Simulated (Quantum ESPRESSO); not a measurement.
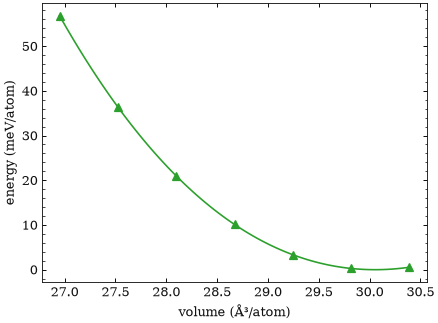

The picture above shows the energy against volume for PbSe, space group Fm-3m (No. 225).

Structure:
```xyz
2
Lattice="0.0000 3.0606 3.0606 3.0606 0.0000 3.0606 3.0606 3.0606 0.0000" Properties=species:S:1:pos:R:3 pbc="T T T"
Pb    0.0000    0.0000    0.0000
Se    3.0606    3.0606    3.0606
```

How it was computed, with Quantum ESPRESSO 7.5: plane-wave DFT, no spin polarisation; energies at scaled volumes of the given cell, shape and fractions fixed, counted from the fit's minimum, third-order Birch-Murnaghan fit. Level: PBE.

k mesh 8×8×8; occupations Fermi–Dirac; smearing width 0.05 eV; potentials SSSP 1.3 efficiency PBE; wave cutoff 748.3 eV; density cutoff 5987 eV.

This calculation gives: equilibrium volume 30.05 Å³/atom and bulk modulus 47.0 GPa.

Now Pb is replaced by La on all its sites, which gives LaSe in the same structure. How do these quantities change?

The equilibrium volume falls from 30.05 to 28.53 Å³/atom (−5.1 %) and the bulk modulus rises from 47.0 to 68.7 GPa (+46 %).

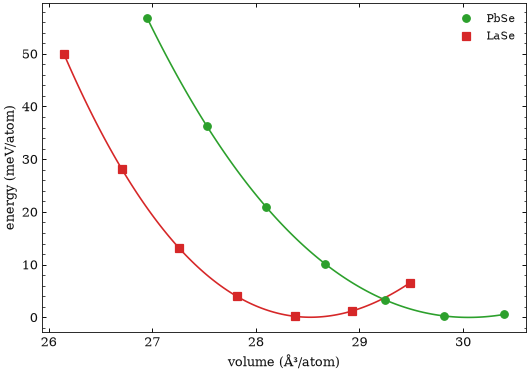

The two results together.

For PbSe, limits of the calculation: spin-orbit coupling left out, heavy elements.

V0 and the bulk modulus come from third-order Birch–Murnaghan fits.

Time and hardware: of two timed runs behind this (PBE equation of state; inputs of 2 atoms), the shorter needed 4 min of wall time and the longer 12 min, on one thread of Arm Neoverse V1 or Arm Neoverse V2. Launch command: `OMP_NUM_THREADS=1 pw.x -in pw.in > pw.out`. The hosts were shared with other jobs.
